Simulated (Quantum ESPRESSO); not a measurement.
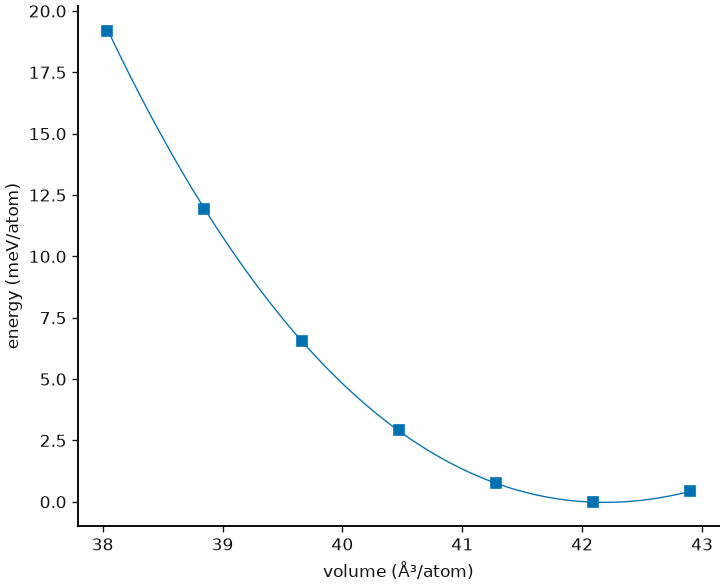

Plotted: energy against volume.

Computed with Quantum ESPRESSO 7.5: plane-wave DFT, no spin polarisation; energies at scaled volumes of the given cell, shape and fractions fixed, counted from the fit's minimum, third-order Birch-Murnaghan fit. Level: PBE.

For which of these solids was it computed?
A. CsBr, Pm-3m (No. 221)
B. Tc, Fm-3m (No. 225)
C. Ca, P6_3/mmc (No. 194)

A, CsBr: energy from 0.01 meV/atom to 19.20 meV/atom, V0 42.19 Å³/atom, B0 12.3 GPa. The others give: Ca, energy from 0.19 meV/atom to 27.13 meV/atom, V0 42.42 Å³/atom, B0 17.6 GPa; Tc, energy from 0.03 meV/atom to 80.66 meV/atom, V0 14.51 Å³/atom, B0 296 GPa.

For Ca, limits of the calculation: the atomic fractions, and in a volume scan the shape, are frozen while scaling, which makes layered, chain and framework solids too stiff.

Cost: 3 timed runs behind this (PBE equation of state) took 48 s to 3.9 min of wall time each, on one thread of Arm Neoverse V1 or Arm Neoverse V2. Launch command: `OMP_NUM_THREADS=1 pw.x -in pw.in > pw.out`. The hosts were shared with other jobs, which can slow a run.
